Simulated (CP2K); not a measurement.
# Energy of Ba$_{2}$N along an even scaling of the cell

System: Ba$_{2}$N (3 atoms in the cell).
Method: Kohn-Sham DFT of a periodic cell, PBE, GTH-PBE with UZH-TZVP basis, no spin polarisation (CP2K 2026.2).

The 6 runs differ only in the geometry, by an even scaling of the cell at fixed fractional positions. The structure derives from an entry of the Crystallography Open Database.

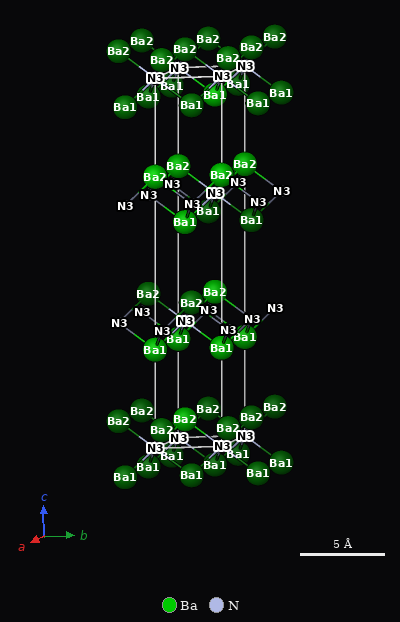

Figure 1. The structure of run 4 (ball-and-stick view of the cell 3 times as large as that of the calculation, set on its symmetry axes, seen slightly off an axis; neighbours outside the cell are drawn fainter; atoms are numbered from 1 in the order of the input).

**Input of run 4**
```
&GLOBAL
  PROJECT ba2n_eos
  RUN_TYPE ENERGY_FORCE
  PRINT_LEVEL LOW
&END GLOBAL
&FORCE_EVAL
  METHOD QS
  STRESS_TENSOR ANALYTICAL
  &DFT
    BASIS_SET_FILE_NAME BASIS_MOLOPT_UZH
    POTENTIAL_FILE_NAME POTENTIAL_UZH
    WFN_RESTART_FILE_NAME previous-RESTART.kp
    &MGRID
      CUTOFF 450
      REL_CUTOFF 60
      NGRIDS 5
    &END MGRID
    &QS
      METHOD GPW
      EPS_DEFAULT 1.0E-10
    &END QS
    &KPOINTS
      SCHEME MONKHORST-PACK 8 8 8
      GAMMA_CENTERED T
      SYMMETRY T
      SYMMETRY_BACKEND SPGLIB
    &END KPOINTS
    &SCF
      SCF_GUESS RESTART
      EPS_SCF 1.0E-6
      MAX_SCF 100
      ADDED_MOS 12
      CHOLESKY OFF
      EPS_EIGVAL 1.0E-7
      &DIAGONALIZATION ON
        ALGORITHM STANDARD
      &END DIAGONALIZATION
      &MIXING ON
        METHOD BROYDEN_MIXING
        ALPHA 0.4
        BETA 1.5
        NBUFFER 8
      &END MIXING
      &SMEAR ON
        METHOD FERMI_DIRAC
        ELECTRONIC_TEMPERATURE [K] 580.226
      &END SMEAR
    &END SCF
    &XC
      &XC_FUNCTIONAL
        &GGA_X_PBE
        &END GGA_X_PBE
        &GGA_C_PBE
        &END GGA_C_PBE
      &END XC_FUNCTIONAL
    &END XC
    &PRINT
      &KPOINTS ON
      &END KPOINTS
      &MULLIKEN ON
      &END MULLIKEN
      &MO ON
        ENERGIES T
        OCCUPATION_NUMBERS T
        &EACH
          QS_SCF 0
        &END EACH
        ADD_LAST NUMERIC
      &END MO
    &END PRINT
  &END DFT
  &SUBSYS
    &CELL
      A 7.8804204443 0.0000000000 0.0000000000
      B 6.8367855345 3.9191057570 0.0000000000
      C 6.8367855344 1.8205959464 3.4705648438
      PERIODIC XYZ
    &END CELL
    &COORD
      SCALED
      Ba  0.7335300000 0.7335300000 0.7335300000
      Ba  0.2664700000 0.2664700000 0.2664700000
      N   0.0000000000 0.0000000000 0.0000000000
    &END COORD
    &KIND Ba
      BASIS_SET TZVP-MOLOPT-PBE-GTH-q10
      POTENTIAL GTH-PBE-q10
    &END KIND
    &KIND N
      BASIS_SET TZVP-MOLOPT-PBE-GTH-q5
      POTENTIAL GTH-PBE-q5
    &END KIND
    &PRINT
      &ATOMIC_COORDINATES ON
      &END ATOMIC_COORDINATES
      &CELL ON
      &END CELL
      &SYMMETRY ON
      &END SYMMETRY
    &END PRINT
  &END SUBSYS
  &PRINT
    &FORCES ON
    &END FORCES
    &STRESS_TENSOR ON
    &END STRESS_TENSOR
  &END PRINT
&END FORCE_EVAL
```

Command:
```bash
OMP_NUM_THREADS=1 cp2k.psmp -i ba2n_eos.inp -o ba2n_eos.out
```

Run 5 differs from it as follows:
```diff
-      A 7.8804204443 0.0000000000 0.0000000000
-      B 6.8367855345 3.9191057570 0.0000000000
-      C 6.8367855344 1.8205959464 3.4705648438
+      A 7.9315934395 0.0000000000 0.0000000000
+      B 6.8811814898 3.9445552088 0.0000000000
+      C 6.8811814897 1.8324183292 3.4931016106
```

**Results, with one run withheld**

```tsv
run	volume per atom (Å³)	free energy per atom, from the lowest run given (meV)	pressure (GPa)
1	32.926	23.01	2.83
2	33.627	12.45	2.02
3	34.327	5.27	1.28
4	35.729	0.00	−0.02
5	36.429	?	?
6	37.130	5.08	−1.11
```

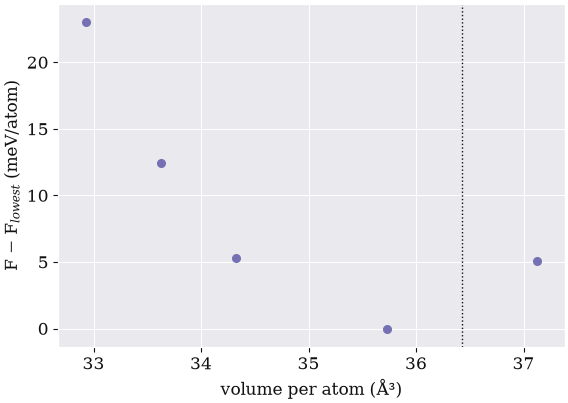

Figure 2. Free energy per atom of the runs given; the dotted line marks run 5.

What should run 5 give?

A cubic polynomial in V^(−2/3) (the Birch–Murnaghan form), fitted to the 5 runs given, misses them by at most 0.01 meV per atom. With x = V^(−2/3) − 0.09401 Å⁻², it reads F = 2.7924 + 3146.7 x + 8.8142e+05 x² − 1.727e+06 x³ (meV per atom). At run 5 it gives 1.36 meV per atom, and the run itself gives 1.35. The slope of the fit gives a pressure −dF/dV of −0.59 GPa there, and the run prints −0.59 GPa. The fit has its minimum at 35.699 Å³ per atom, where V d²F/dV² gives 30.2 GPa. Cell shape and fractional positions are held, so this is the stiffness under even scaling; the relaxed bulk modulus wasn't computed and can be far lower in a crystal of layers, chains or molecules like this one.

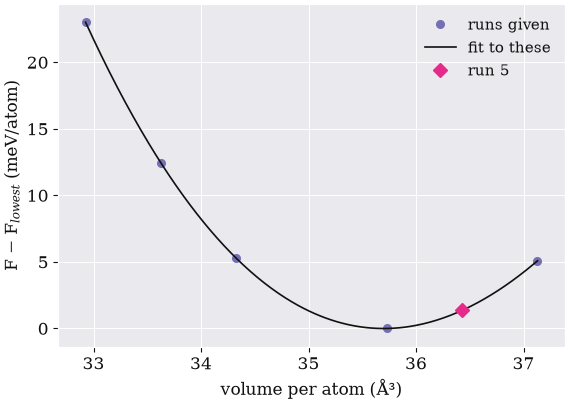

Figure 3. The fit and the withheld run.

**Some lines of the output (run 5)**
```
[...]
 CELL| Volume [angstrom^3]:                                           109.287302
 CELL_REF| Volume [angstrom^3]:                                       109.287302
                        Smear method:                                FERMI_DIRAC
  Step     Update method      Time    Convergence         Total energy    Change
  Fermi energy:                                                 0.22590210956682
  Total energy:                                               -60.87242825707985
  Total energy (extrapolated to T->0):                        -60.87211953730497
 MO| E(Fermi):            0.225902 a.u.          6.147109 eV
```

Notes: The cell holds an odd number of electrons but the run has no spin polarisation.

Run times: 6 timed runs behind this (PBE single point; inputs of 3 atoms) took 3.2 to 4.2 min of wall time each (median 3.4 min), on one thread of AMD EPYC 9R14 (Zen 4). The hosts were shared with other jobs, which can slow a run.
